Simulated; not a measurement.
Run report: TiAl₃, single-point calculation (part 2 of 2)

Continued. System: TiAl₃ (slab, 20 atoms in the cell). Method: DFT r2SCAN, scalar-relativistic, plane waves, PAW, no spin polarisation; cutoff 500 eV, 8×8×1 k-mesh, Gaussian smearing of 0.1 eV. The structure derives from a Materials Project entry. It belongs to a series of runs on one base structure; here: (1 1 0) slab cut from the bulk.

Geometry of the input (Å; fractional positions):
```
5.0642  0.0000  0.0000
2.1767  4.5726  0.0000
0.0000  0.0000  27.1679
Al 0.5000  0.0000  0.2761
Al -0.0000  0.5000  0.2761
Ti 0.5000  0.5000  0.3258
Al 0.0000  0.0000  0.3258
Al -0.0000  0.5000  0.3756
Al 0.5000  0.0000  0.3756
Ti 0.0000  0.0000  0.4254
Al 0.5000  0.5000  0.4254
Al 0.5000  0.0000  0.4751
Al -0.0000  0.5000  0.4751
Ti 0.5000  0.5000  0.5249
Al 0.0000  0.0000  0.5249
Al -0.0000  0.5000  0.5746
Al 0.5000  0.0000  0.5746
Ti 0.0000  0.0000  0.6244
Al 0.5000  0.5000  0.6244
Al 0.5000  0.0000  0.6742
Al -0.0000  0.5000  0.6742
Ti 0.5000  0.5000  0.7239
Al 0.0000  0.0000  0.7239
```

Output, continued
```
--- Forces (eV/Å), atoms counted from 1 ---
  atom   1  Al     0.00000000     0.00000000     0.48385915
  atom   2  Al     0.00000000     0.00000000     0.48385915
  atom   3  Ti    -0.00000000     0.00000000    -0.29144463
  atom   4  Al     0.00000000     0.00000000    -0.84437360
  atom   5  Al     0.00000000     0.00000000    -0.09278186
  atom   6  Al     0.00000000     0.00000000    -0.09278186
  atom   7  Ti     0.00000000     0.00000000     0.47308793
  atom   8  Al    -0.00000000     0.00000000    -0.04547943
  atom   9  Al     0.00000000     0.00000000    -0.00415423
  atom  10  Al     0.00000000     0.00000000    -0.00415423
  atom  11  Ti     0.00000000    -0.00000000    -0.11091968
  atom  12  Al    -0.00000000     0.00000000     0.04473275
  atom  13  Al     0.00000000     0.00000000     0.07541935
  atom  14  Al     0.00000000     0.00000000     0.07541935
  atom  15  Ti     0.00000000     0.00000000    -0.73342426
  atom  16  Al     0.00000000    -0.00000000     0.07946157
  atom  17  Al     0.00000000     0.00000000     0.42797559
  atom  18  Al    -0.00000000    -0.00000000     0.42797559
  atom  19  Ti     0.00000000    -0.00000000    -0.66030466
  atom  20  Al     0.00000000     0.00000000     0.30807705
  max |Σ_I F_I| component: 4.91e-5 eV/Å
--- Stress (GPa, compression-positive) ---
       -1.355959      -0.294020       0.000000
       -0.294020      -1.076030       0.000000
        0.000000       0.000000      -0.201078
  P = ⅓ Tr σ = -0.8777 GPa (-8.777 kbar)
--- Band table (eV; the first three rows and the last of 21) ---
  k-point 0: bands = ["-56.6883", "-56.1074", "-56.0632", "-56.0327", "-55.9782", "-32.0888", "-31.8867", "-31.7417", "-31.4435", "-31.3449", "-31.3276", "-31.2962", "-31.2771", "-31.2765", "-31.2743", "-31.2574", "-31.2450", "-31.2402", "-31.2390", "-31.1851", "-7.7261", "-7.1262", "-6.2033", "-5.0044", "-3.5933", "-2.1928", "-1.5627", "-1.1984", "-1.0337", "-0.8763", "-0.8247", "-0.4525", "-0.2299", "-0.1185", "-0.1042", "0.0038", "0.1889", "0.2300", "0.4275", "0.5446", "0.6293", "0.7702", "0.8234", "1.1001", "1.1683", "1.4163", "1.4667", "1.5533", "1.6529", "1.7469", "1.8964", "2.0365", "2.3099", "2.6308", "2.6345", "3.3493", "3.6472", "4.0217", "4.4133", "4.5916", "4.7166", "4.8002", "4.8063", "4.9286", "5.0190", "5.1060", "5.1211", "5.2313", "5.2632", "5.3301", "5.3704", "5.7346", "5.7829"]
  k-point 1: bands = ["-56.6883", "-56.1074", "-56.0632", "-56.0327", "-55.9782", "-32.0888", "-31.8868", "-31.7419", "-31.4435", "-31.3451", "-31.3278", "-31.2964", "-31.2774", "-31.2766", "-31.2742", "-31.2575", "-31.2451", "-31.2400", "-31.2391", "-31.1852", "-7.6064", "-7.0085", "-6.0891", "-4.8975", "-3.5119", "-2.5804", "-2.1381", "-2.0524", "-1.4041", "-0.9348", "-0.8739", "-0.4903", "-0.3650", "-0.2636", "-0.0592", "0.0960", "0.1476", "0.2236", "0.6239", "0.7659", "0.8932", "1.0558", "1.0904", "1.1539", "1.2816", "1.3629", "1.4993", "1.6291", "1.6744", "2.0015", "2.0622", "2.1788", "2.2194", "2.5400", "2.8084", "3.2035", "3.5507", "4.0131", "4.3637", "4.4946", "4.6269", "4.7014", "4.8285", "4.9250", "4.9546", "4.9930", "5.0854", "5.2174", "5.2921", "5.4056", "5.5224", "5.7419", "5.8756"]
  k-point 2: bands = ["-56.6883", "-56.1074", "-56.0632", "-56.0327", "-55.9782", "-32.0887", "-31.8870", "-31.7423", "-31.4435", "-31.3453", "-31.3283", "-31.2969", "-31.2781", "-31.2768", "-31.2739", "-31.2577", "-31.2454", "-31.2402", "-31.2389", "-31.1855", "-7.2510", "-6.6592", "-5.7515", "-4.5971", "-3.8209", "-3.2830", "-3.0970", "-2.4765", "-1.9558", "-1.6740", "-1.2123", "-0.9793", "-0.7368", "-0.3853", "-0.2239", "0.0059", "0.1143", "0.1863", "0.6765", "0.7338", "1.0714", "1.2325", "1.4816", "1.5739", "1.6602", "1.8205", "1.8759", "2.0178", "2.0406", "2.2119", "2.2410", "2.3115", "2.5077", "2.5991", "2.8398", "3.0006", "3.6184", "4.0629", "4.2944", "4.3683", "4.4383", "4.5246", "4.6810", "4.8277", "4.8824", "4.9132", "5.0800", "5.2581", "5.3947", "5.4187", "5.8136", "5.9544", "6.0245"]
  k-point 20: bands = ["-56.6883", "-56.1074", "-56.0632", "-56.0327", "-55.9782", "-32.0886", "-31.8878", "-31.7421", "-31.4432", "-31.3445", "-31.3282", "-31.2967", "-31.2782", "-31.2777", "-31.2741", "-31.2593", "-31.2465", "-31.2399", "-31.2395", "-31.1867", "-6.0350", "-5.5034", "-5.0597", "-4.6660", "-4.4964", "-3.7365", "-3.5314", "-3.3160", "-2.8433", "-2.4141", "-2.2056", "-1.9255", "-1.2045", "-1.1753", "-0.9743", "-0.3455", "-0.2053", "-0.1649", "0.0890", "0.8442", "0.9289", "1.3107", "1.3138", "1.8834", "1.9189", "2.2387", "2.4426", "2.4502", "2.7265", "2.7368", "2.9735", "3.1182", "3.1697", "3.2516", "3.3151", "3.3731", "3.5612", "3.5720", "3.6802", "3.7152", "3.8186", "4.1874", "4.4162", "4.5798", "4.8264", "4.8762", "4.9059", "5.2442", "5.4896", "5.4980", "6.0251", "6.1712", "6.2845"]
```

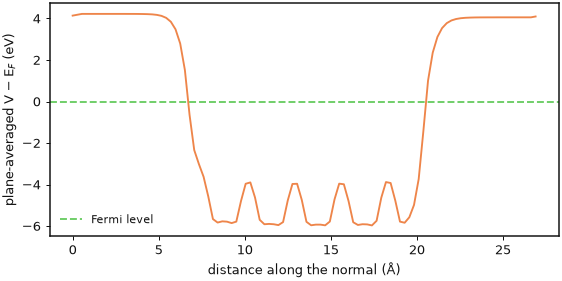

Fig. 1: Plane average of the electrostatic potential energy of an electron across the cell, from the Fermi level. The vacuum level lies 4.06 eV above the Fermi level on the upper side and 4.22 eV on the lower.

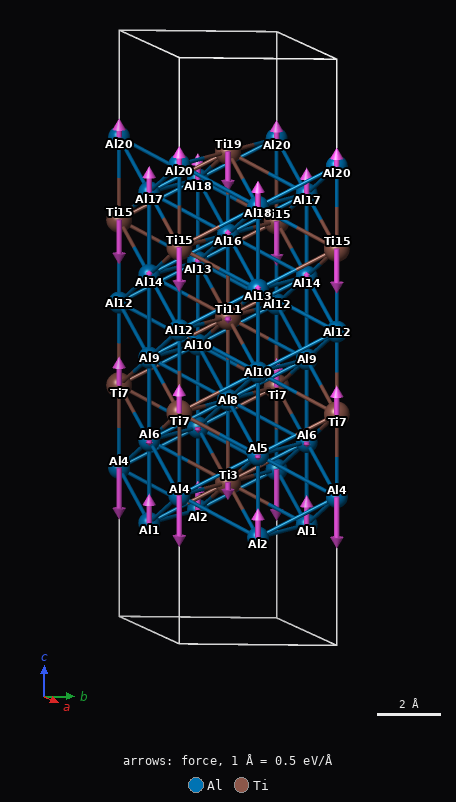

Fig. 2: Forces on the atoms as pink arrows (ball-and-stick view of the cell of the calculation, with the vacuum cut short, seen slightly off an axis; atoms are numbered from 1 in the order of the input); the smallest are left out. The largest act on Al4 (0.84 eV/Å); Ti15 (0.73 eV/Å); Ti19 (0.66 eV/Å); Al1, Al2 (0.48 eV/Å), among others. The geometry is not a stationary point of this energy.

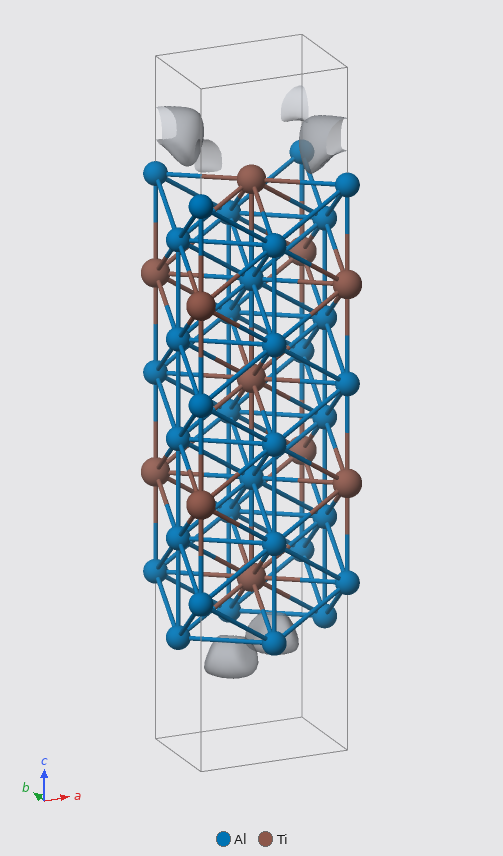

Fig. 3: Isosurface of the electron localisation function at 0.85 (grey), seen slightly off an axis. Only the valence region is drawn (cores and ρ < 0.01 e/Å³ removed). Sticks mark near contacts. Values along some short contacts: Ti–Al (2.70 Å): the ELF is about 0.35 at the midpoint, as expected for nearly free electrons, as in a simple metal. Al–Al (2.70 Å): the ELF peaks at about 0.70 between the atoms. In a PAW calculation such maps are meaningful between the atoms, not at the nuclei.

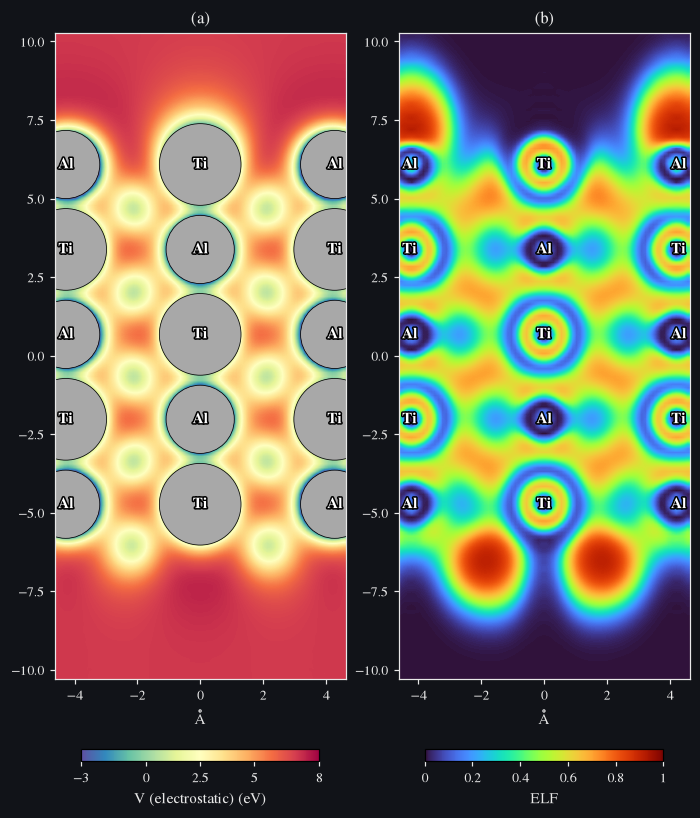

Fig. 4: (a) electrostatic potential (local pseudopotential plus Hartree) felt by an electron; (b) electron localisation function on the (11̄0) plane of the calculation cell, a cut from vacuum to vacuum. Grey discs, where drawn, cover atomic cores. The strong features right at Ti lie inside the PAW spheres (semicore, d or f shells) and say nothing about bonding.

Results in brief

- outcome: converged
- electrons treated: 105
- free energy: −20630.9144 eV
- work function, top face: 4.06 eV
- work function, bottom face: 4.22 eV
- Fermi energy: 2.813 eV
- gap on the k-point mesh: none (metallic)
- work function (upper face): 4.06 eV
- largest force (length of the vector): 0.844 eV/Å
- hardware: 2 threads of AMD EPYC (Zen 3), 32 GiB of memory available, shared host
- wall time: 2.5 min (CPU time 4.9 min)
- peak memory: 2.5 GiB

Notes

Warnings of the run: the exchange-correlation potential is rough where the density is thin.
